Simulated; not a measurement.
Single-point calculation, with input and output: IrO2

The run: single-point calculation of IrO2 (6 atoms in the cell). Method and program: DFT, PBE, plane waves, PAW (unnamed code).

The structure derives from a Materials Project entry. The run did not end well.

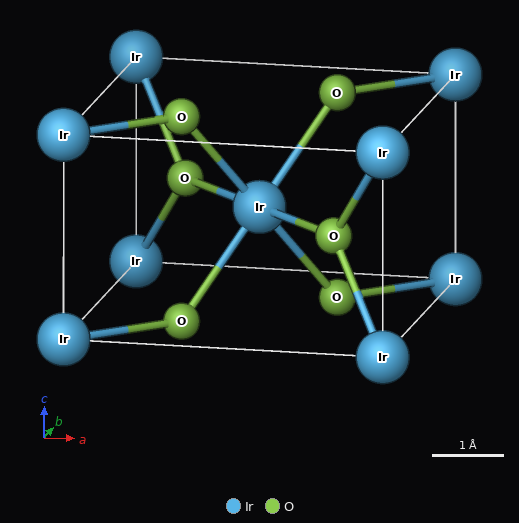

Fig. 1: The structure (ball-and-stick view of the cell of the calculation, seen slightly off an axis). Near neighbours in the crystal (not all of them lie inside the picture): Ir has 6 O at 1.98 Å; O has 3 Ir at 1.98 Å.

What the run reported:

| quantity | value |
| --- | --- |
| outcome | stopped at the time limit |
| space group (tolerance 0.01 Å) | P4₂/mnm (136) |
| hardware | 1 thread of Arm Neoverse V1, 24 GiB of memory available, shared host |
| wall time | 80 s |
| peak memory | 1 GiB |

Diagnosis:

Settings chosen away from the usual ones: hamiltonian.pseudopotentials set to {"kind": "paw", "source": "jth"}; basis.ecutwfc removed. The run was cut off by its time limit, so the output is incomplete.

The input:
```yaml
crystal:
  lattice:
    - [4.6374724536, 0.0, 0.0]
    - [0.0, 4.6374724536, 0.0]
    - [0.0, 0.0, 2.9890662185]
  atoms:
    - { symbol: Ir, position: [0.5, 0.5, 0.5] }
    - { symbol: Ir, position: [0.0, 0.0, 0.0] }
    - { symbol: O, position: [0.6987585303, 0.6987585303, 0.0] }
    - { symbol: O, position: [0.8012414697, 0.1987585303, 0.5] }
    - { symbol: O, position: [0.3012414697, 0.3012414697, 0.0] }
    - { symbol: O, position: [0.1987585303, 0.8012414697, 0.5] }
kpoints:
  mp_grid: { grid: [8, 8, 12] }
hamiltonian:
  xc: pbe
  pseudopotentials: { kind: paw, source: jth }
scf:
  occupations: { method: gaussian, width: 0.1 }
output:
  forces: true
  eigenvalues: true
  stress: true
```

Run as:
```bash
dft run input.yaml --threads 1 --pin off --max-ram 2560MiB --backend cpu --events-out ev --progress --plain --runs-dir out
```

The program's output:
```
Warning: [file] the checks of this Ir dataset prove no rule for summing its radial tables, as where they were carried onto another mesh than they were made on, and Gregory's rule is taken, under which a leading mesh point left out moves its sums only by what lay on the interval it spanned. That does not make them correct, and they differ from Quantum ESPRESSO's on this file; a re-export a fraction of a mesh step off can move them. hamiltonian.pseudopotentials.radial_quadrature: simpson_from_first_knot sums it by `pw.x`'s rule; on a PAW file no value gives `pw.x`'s numbers. What more to know: hamiltonian.pseudopotentials.radial_quadrature, in the input reference
Warning: [file] the checks of this O dataset prove no rule for summing its radial tables, as where they were carried onto another mesh than they were made on, and Gregory's rule is taken, under which a leading mesh point left out moves its sums only by what lay on the interval it spanned. That does not make them correct, and they differ from Quantum ESPRESSO's on this file; a re-export a fraction of a mesh step off can move them. hamiltonian.pseudopotentials.radial_quadrature: simpson_from_first_knot sums it by `pw.x`'s rule; on a PAW file no value gives `pw.x`'s numbers. What more to know: hamiltonian.pseudopotentials.radial_quadrature, in the input reference
Engine: dft, aarch64-unknown-linux-gnu
Pseudopotentials: kind: paw
Pseudopotential: Ir, paw, valence charge 15, recommended cutoff 720 eV (normal), Ir.paw
Pseudopotential: O, paw, valence charge 6, recommended cutoff 1380 eV (normal), O.paw
Functional definition: PBE
  parameter kappa = 0.804
  parameter beta = 0.06672455060314922
  exchange = pbe_x(kappa = kappa, mu = beta*pi^2/3)
  correlation = pbe_c(beta = beta)
Crystal: 6 atoms, lattice volume = 64.283 Å³
Basis set: ecut = 1380 eV, 7471 PW (Γ), exchange–correlation on 120×120×80 points (8 copies of the dense FFT grid, shifted against one another)
Bands: 33, of which v1, the nominal top of the filled ones, is band 27 counted from 1 (26 counted from 0)
Symmetry: 16 space group operations
Space group: P42/mnm (ITA 136), of the structure as read, at distance tolerance 4.0e-5 Å
k-points: 105 of 768
Non-local potential: Ir, projectors of the file, l = 0: 2, l = 1: 2, l = 2: 2
Non-local potential: O, projectors of the file, l = 0: 2, l = 1: 2
PAW form: soft (Blöchl's): semilocal exchange-correlation on the pseudo side does not see the compensation charge
PAW one-centre angular grid: Ir, 590 points (default); XC on 64 Gauss nodes
PAW one-centre angular grid: O, 110 points (default); XC on 64 Gauss nodes
Initial density: superposition of atomic densities (chi_scale 0.1, normalization cell, long waves kept (reshape's long-wave potential 0.00 eV rms))
Initial wavefunctions: pseudopotential atomic-orbital guess
Functional: x = pbe(κ = 0.804, μ = 0.2195149727645171), c = pbe(β = 0.06672455060314922)
SCF iter   1: F=—  HF=-24583.500808 eV  |F-HF|=—  |Δ(HF+E_count)|=         —  Δρ=8.86e-2  dr2=3.73e0  ethr=3.10e-3  ⟨swp⟩=13.0  Hψ=22092  notcnv=0  defer=8
preconditioner: auto → Kerker (q_TF=auto, 2.650 Å⁻¹)  [metal: Δε(μ)=0.013 eV  Ē_g=11.385 eV  σ=0.100 eV  W_gap=0.07  n_scr=18 (ndim 8)  ℏωp=30.0 eV  f_vac=0.001  D(μ)=3.37/eV (n_scr^D=38)]
SCF iter   2: F=—  HF=-24583.138435 eV  |F-HF|=—  |Δ(HF+E_count)|=   3.62e-1  Δρ=4.66e-2  dr2=1.03e0  ethr=3.10e-3  ⟨swp⟩=2.0  Hψ=4851  notcnv=0  defer=118
SCF iter   3: F=—  HF=-24582.993517 eV  |F-HF|=—  |Δ(HF+E_count)|=   1.45e-1  Δρ=5.47e-3  dr2=1.52e-2  ethr=1.92e-3  ⟨swp⟩=2.8  Hψ=5920  notcnv=0  defer=119
SCF iter   4: F=—  HF=-24582.996980 eV  |F-HF|=—  |Δ(HF+E_count)|=   3.46e-3  Δρ=1.01e-3  dr2=4.98e-4  ethr=2.82e-5  ⟨swp⟩=2.8  Hψ=6522  notcnv=0  defer=120
SCF iter   5: F=—  HF=-24582.997990 eV  |F-HF|=—  |Δ(HF+E_count)|=   1.01e-3  Δρ=3.85e-4  dr2=5.52e-5  ethr=9.23e-7  ⟨swp⟩=4.1  Hψ=8963  notcnv=0  defer=119
SCF iter   6: F=—  HF=-24582.997988 eV  |F-HF|=—  |Δ(HF+E_count)|=   2.06e-6  Δρ=1.04e-4  dr2=6.55e-6  ethr=1.02e-7  ⟨swp⟩=2.9  Hψ=5816  notcnv=0  defer=119
SCF iter   7: F=—  HF=-24582.997995 eV  |F-HF|=—  |Δ(HF+E_count)|=   6.74e-6  Δρ=2.85e-5  dr2=5.98e-7  ethr=1.21e-8  ⟨swp⟩=3.9  Hψ=8724  notcnv=0  defer=119
```

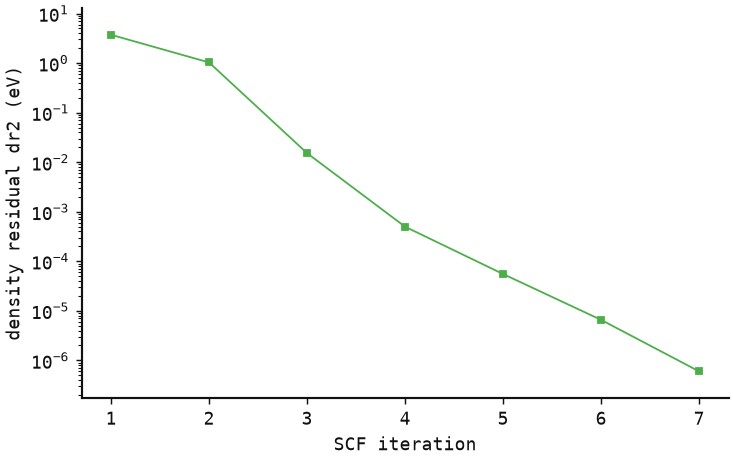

Fig. 2: Convergence of the self-consistent field: density residual dr2 against the SCF iteration. The run ended after 7 iterations.
